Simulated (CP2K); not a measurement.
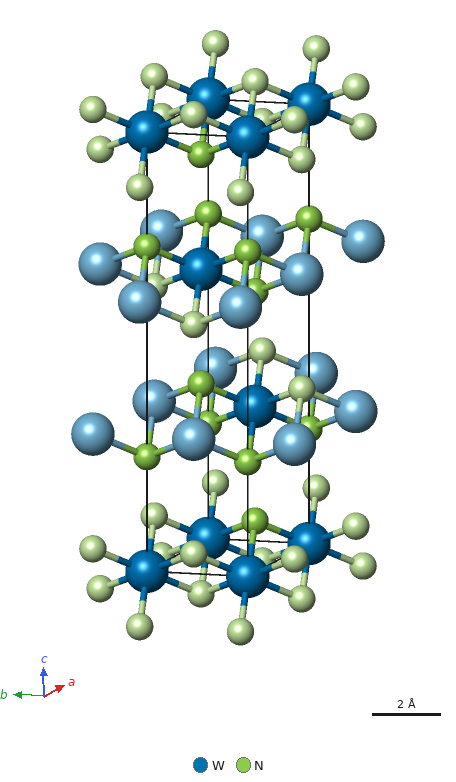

*The structure (ball-and-stick view of the cell 3 times as large as that of the calculation, set on its symmetry axes, seen at an oblique angle; neighbours outside the cell are drawn fainter). An atom can appear more than once, as a periodic image.*

Near neighbours in the periodic cell (some may lie outside the picture): W has 6 N at 2.02 Å; N has 3 W at 2.02 Å.

## Single-point calculation of WN₂

The run: single-point calculation of WN₂ (R-3m, 3 atoms in the cell). Method and program: with the settings of its input (CP2K 2026.2).

The structure derives from an entry of the Crystallography Open Database. Some settings of this run were made unusual or wrong on purpose. The geometry comes from this level: r2scan-rvv10.

What the program printed:
```
1zirp_

 CP2K| version string:                                       CP2K version 2026.2
 CP2K|            td4 dftd4_v4_2 s_dftd3 mctc-lib tblite sirius libvori libbqb l
 CP2K|            libvdwxc hdf5 trexio greenx
 CP2K| Input file name                                                   run.inp

 GLOBAL| Force Environment number                                              1
 GLOBAL| Cholesky decomposition library                                ScaLAPACK
 GLOBAL| Direct generalized diagonalization requested                          F
 GLOBAL| Matrix multiplication library                                 ScaLAPACK

 GENERATE|  Preliminary Number of Bonds generated:                             0
 GENERATE|  Achieved consistency in connectivity generation.

 *******************************************************************************
 *******************************************************************************
 **                                                                           **
 **     #####                         ##              ##                      **
 **    ##   ##            ##          ##              ##                      **
 **   ##     ##                       ##            ######                    **
 **   ##     ##  ##   ##  ##   #####  ##  ##   ####   ##    #####    #####    **
 **   ##     ##  ##   ##  ##  ##      ## ##   ##      ##   ##   ##  ##   ##   **
 **   ##  ## ##  ##   ##  ##  ##      ####     ###    ##   ######   ######    **
 **    ##  ###   ##   ##  ##  ##      ## ##      ##   ##   ##       ##        **
 **     #######   #####   ##   #####  ##  ##  ####    ##    #####   ##        **
 **           ##                                                    ##        **
 **                                                                           **
 **                                                ... make the atoms dance   **
 **                                                                           **
 **                      J. Chem. Phys. 152, 194103 (2020)                    **
 **                                                                           **
 *******************************************************************************

 *** available. The full set of unoccupied MOs will be used. Use           ***
 *** 'ADDED_MOS -1' to always use all available MOs and to get rid of this ***
 *** warning.                                                              ***

 TOTAL NUMBERS AND MAXIMUM NUMBERS

  Total number of            - Atomic kinds:                                   2
                             - Atoms:                                          3
                             - Shell sets:                                     3
                             - Shells:                                         8
                             - Primitive Cartesian functions:                 16
                             - Cartesian basis functions:                     19
                             - Spherical basis functions:                     18

  Maximum angular momentum of- Orbital basis functions:                        2
                             - Local part of the GTH pseudopotential:          2
                             - Non-local part of the GTH pseudopotential:      4

 SCF PARAMETERS         Density guess:                                    ATOMIC
                        --------------------------------------------------------
                        max_scf:                                              80
                        max_scf_history:                                       0
                        max_diis:                                              4
                        --------------------------------------------------------
                        eps_scf:                                        1.00E-06
                        eps_scf_history:                                0.00E+00
                        eps_diis:                                       1.00E-01
                        eps_eigval:                                     1.00E-05
                        --------------------------------------------------------
                        level_shift [a.u.]:                             0.000000
                        added MOs                                         6    0
                        --------------------------------------------------------
                        Mixing method:                            BROYDEN_MIXING
                                                charge density mixing in g-space
                        --------------------------------------------------------
                        Smear method:                                FERMI_DIRAC
                        Electronic temperature [K]:                        232.0
                        Electronic temperature [a.u.]:                  7.35E-04
                        Accuracy threshold:                             1.00E-10
                        --------------------------------------------------------
                        No outer SCF

 Extrapolation method: initial_guess

 Number of electrons:                                                         24
 Number of occupied orbitals:                                                 12
 Number of molecular orbitals:                                                18

 Number of orbital functions:                                                 18
 Number of independent orbital functions:                                     18

 SCF WAVEFUNCTION OPTIMIZATION

  ------------------------------------------------------------------------------
     1 NoMix/Diag. 0.30E+00    0.4     1.66326963       -88.4377547487 -8.84E+01
     2 Broy./Diag. 0.30E+00    0.6     0.45958547       -87.5519071931  8.86E-01
     3 Broy./Diag. 0.30E+00    0.6     0.07785475       -87.9904603793 -4.39E-01
     4 Broy./Diag. 0.30E+00    0.6     0.02011984       -87.9818567903  8.60E-03
     5 Broy./Diag. 0.30E+00    0.6     0.01045787       -87.9850298728 -3.17E-03
     6 Broy./Diag. 0.30E+00    0.6     0.00048279       -87.9828037889  2.23E-03
     7 Broy./Diag. 0.30E+00    0.6     0.00022814       -87.9839166775 -1.11E-03
     8 Broy./Diag. 0.30E+00    0.6     0.00010835       -87.9839408654 -2.42E-05
     9 Broy./Diag. 0.30E+00    0.6     0.00002683       -87.9838226320  1.18E-04
    10 Broy./Diag. 0.30E+00    0.6     0.00000993       -87.9837378949  8.47E-05
    11 Broy./Diag. 0.30E+00    0.6     0.00000315       -87.9837197459  1.81E-05
    12 Broy./Diag. 0.30E+00    0.6     0.00000029       -87.9837166149  3.13E-06

  *** SCF run converged in    12 steps ***

  Electronic density on regular grids:        -24.0000022971       -0.0000022971
  Core density on regular grids:               23.9999999983       -0.0000000017
  Total charge density on r-space grids:       -0.0000022988
  Total charge density g-space grids:          -0.0000022988

  Overlap energy of the core charge distribution:               0.00000004692047
  Self energy of the core charge distribution:               -152.09119913815769
  Core Hamiltonian energy:                                     37.96716815275019
  Hartree energy:                                              39.08611836409116
  Exchange-correlation energy:                                -12.94572160691277
  Electronic entropic energy:                                  -0.00008243334391
  Fermi energy:                                                 0.33829145659471

  Total energy:                                               -87.98371661488689
  Total energy (extrapolated to T->0):                        -87.98367539821493

 KPOINTS| Band Structure Calculation
 KPOINTS| Number of k-point sets                                               9
 KPOINTS| Number of added MOs/bands                                            6
 KPOINTS| Number of k-points in set    1                                       1
 KPOINTS| In units of b-vector [2pi/Bohr]
 KPOINTS| Special point     1 not specifi     0.000000     0.000000     0.000000
 KPOINTS| Time for k-point line                                            0.002
 KPOINTS| Number of k-points in set    2                                       1
 KPOINTS| In units of b-vector [2pi/Bohr]
 KPOINTS| Special point     1 not specifi     0.500000     0.500000     0.500000
 KPOINTS| Time for k-point line                                            0.002
 KPOINTS| Number of k-points in set    3                                       1
 KPOINTS| In units of b-vector [2pi/Bohr]
 KPOINTS| Special point     1 not specifi     0.811003     0.188997     0.500000
 KPOINTS| Time for k-point line                                            0.001
 KPOINTS| Number of k-points in set    4                                       1
 KPOINTS| In units of b-vector [2pi/Bohr]
 KPOINTS| Special point     1 not specifi     0.500000    -0.188997     0.188997
 KPOINTS| Time for k-point line                                            0.001
 KPOINTS| Number of k-points in set    5                                       1
 KPOINTS| In units of b-vector [2pi/Bohr]
 KPOINTS| Special point     1 not specifi     0.500000     0.000000     0.000000
 KPOINTS| Time for k-point line                                            0.001
 KPOINTS| Number of k-points in set    6                                       1
 KPOINTS| In units of b-vector [2pi/Bohr]
 KPOINTS| Special point     1 not specifi     0.344498    -0.344498     0.000000
 KPOINTS| Time for k-point line                                            0.001
 KPOINTS| Number of k-points in set    7                                       1
 KPOINTS| In units of b-vector [2pi/Bohr]
 KPOINTS| Special point     1 not specifi     0.655502     0.000000     0.344498
 KPOINTS| Time for k-point line                                            0.001
 KPOINTS| Number of k-points in set    8                                       1
 KPOINTS| In units of b-vector [2pi/Bohr]
 KPOINTS| Special point     1 not specifi     0.500000     0.000000     0.500000
 KPOINTS| Time for k-point line                                            0.001
 KPOINTS| Number of k-points in set    9                                       1
 KPOINTS| In units of b-vector [2pi/Bohr]
 KPOINTS| Special point     1 not specifi    -0.114583     0.000000     0.114583
 KPOINTS| Time for k-point line                                            0.001

 ENERGY| Total FORCE_EVAL ( QS ) energy [hartree]            -87.983711217533866

 FORCES| Atomic forces [hartree/bohr]
 FORCES|   Atom     x               y               z               |f|
 FORCES|      1 -1.08810500E-08 -3.68282216E-09 -6.93020593E-09   1.34159674E-08
 FORCES|      2 -6.05816564E-03 -1.88911360E-03 -1.16136145E-03   6.45126976E-03
 FORCES|      3  6.05817389E-03  1.88911646E-03  1.16136783E-03   6.45127950E-03
 FORCES| Sum    -2.62288115E-09 -8.21683170E-10 -5.52128950E-10
 FORCES| Total atomic force                                       2.80348268E-09

 STRESS| Analytical stress tensor [bar]
 STRESS|                        x                   y                   z
 STRESS|      x        3.97350061659E+05   7.20497405296E+04   4.42961357550E+04
 STRESS|      y        7.20497405296E+04   1.88753648890E+05   1.38129907351E+04
 STRESS|      z        4.42961357550E+04   1.38129907351E+04   1.74781156093E+05
 STRESS| 1/3 Trace                                             2.53628288881E+05
 STRESS| Determinant                                           1.18434841483E+16

 STRESS| Eigenvectors and eigenvalues of the analytical stress tensor [bar]
 STRESS|                        1                   2                   3
 STRESS| Eigenvalues   1.66287028386E+05   1.66289346026E+05   4.28308492229E+05
 STRESS|      x          -0.242225861951     -0.243884044699      0.939067199163
 STRESS|      y           0.935333129104      0.198516625522      0.292819205298
 STRESS|      z          -0.257834383670      0.949269046231      0.180026965938
```

This output came from the following input.

Input:
```
&GLOBAL
 PROJECT run
 RUN_TYPE ENERGY_FORCE
 PRINT_LEVEL LOW
&END GLOBAL
&FORCE_EVAL
 METHOD QS
 STRESS_TENSOR ANALYTICAL
 &DFT
  BASIS_SET_FILE_NAME BASIS_MOLOPT
  POTENTIAL_FILE_NAME GTH_POTENTIALS
  &QS
   EXTRAPOLATION USE_GUESS
  &END QS
  &MGRID
   CUTOFF 500
   REL_CUTOFF 10
  &END MGRID
  &XC
   &XC_FUNCTIONAL PBE
   &END XC_FUNCTIONAL
  &END XC
  &KPOINTS
   SCHEME MONKHORST-PACK 5 5 5
   SYMMETRY F
   FULL_GRID F
  &END KPOINTS
  &SCF
   ADDED_MOS 9
   EPS_SCF 1e-6
   MAX_SCF 80
   &DIAGONALIZATION
   &END DIAGONALIZATION
   &MIXING
    METHOD BROYDEN_MIXING
    ALPHA 0.3
   &END MIXING
   &SMEAR
    METHOD FERMI_DIRAC
    ELECTRONIC_TEMPERATURE [K] 232
   &END SMEAR
   &PRINT
    &ITERATION_INFO
    &END ITERATION_INFO
   &END PRINT
  &END SCF
  &PRINT
   &BAND_STRUCTURE
    FILE_NAME bands.bs
    ADDED_MOS 6
    &KPOINT_SET
     UNITS B_VECTOR
     SPECIAL_POINT 0.00000000 0.00000000 0.00000000
     NPOINTS 0
    &END KPOINT_SET
    &KPOINT_SET
     UNITS B_VECTOR
     SPECIAL_POINT 0.50000000 0.50000000 0.50000000
     NPOINTS 0
    &END KPOINT_SET
    &KPOINT_SET
     UNITS B_VECTOR
     SPECIAL_POINT 0.81100304 0.18899696 0.50000000
     NPOINTS 0
    &END KPOINT_SET
    &KPOINT_SET
     UNITS B_VECTOR
     SPECIAL_POINT 0.50000000 -0.18899696 0.18899696
     NPOINTS 0
    &END KPOINT_SET
    &KPOINT_SET
     UNITS B_VECTOR
     SPECIAL_POINT 0.50000000 0.00000000 0.00000000
     NPOINTS 0
    &END KPOINT_SET
    &KPOINT_SET
     UNITS B_VECTOR
     SPECIAL_POINT 0.34449848 -0.34449848 0.00000000
     NPOINTS 0
    &END KPOINT_SET
    &KPOINT_SET
     UNITS B_VECTOR
     SPECIAL_POINT 0.65550152 0.00000000 0.34449848
     NPOINTS 0
    &END KPOINT_SET
    &KPOINT_SET
     UNITS B_VECTOR
     SPECIAL_POINT 0.50000000 0.00000000 0.50000000
     NPOINTS 0
    &END KPOINT_SET
    &KPOINT_SET
     UNITS B_VECTOR
     SPECIAL_POINT -0.11458300 0.00000000 0.11458300
     NPOINTS 0
    &END KPOINT_SET
   &END BAND_STRUCTURE
  &END PRINT
 &END DFT
 &SUBSYS
  &CELL
   A 5.04617293 0.00000000 0.00000000
   B 4.15185273 2.86809696 0.00000000
   C 4.15185273 1.29461654 2.55928665
  &END CELL
  &COORD
   SCALED
   W 0.00000000 0.00000000 0.00000000
   N 0.26109008 0.26109008 0.26109008
   N 0.73890992 0.73890992 0.73890992
  &END COORD
  &KIND W
   BASIS_SET SZV-MOLOPT-SR-GTH
   POTENTIAL GTH-PBE
  &END KIND
  &KIND N
   BASIS_SET SZV-MOLOPT-SR-GTH
   POTENTIAL GTH-PBE
  &END KIND
 &END SUBSYS
 &PRINT
  &STRESS_TENSOR
  &END STRESS_TENSOR
  &FORCES
  &END FORCES
 &END PRINT
&END FORCE_EVAL
```

Launch command:
```bash
cp2k.psmp -i run.inp
```

Outcome:

| quantity | value |
| --- | --- |
| outcome | converged |
| space group (tolerance 0.01 Å) | R-3m (166) |
| electrons treated | 24 |
| free energy | −2394.1587 eV |
| band gap | none (metallic) |
| pressure | 25.36 GPa |
| largest force (length of the vector) | 0.332 eV/Å |
| hardware | 2 threads of AMD EPYC (Zen 5), 16 GiB of memory available, shared host |
| wall time | 9.3 s (CPU time 17 s) |
| peak memory | 0.4 GiB |

Diagnosis:

Some settings of this run were drawn to be unusual or wrong. It converged; results that depend on the unusual settings are not reference values.
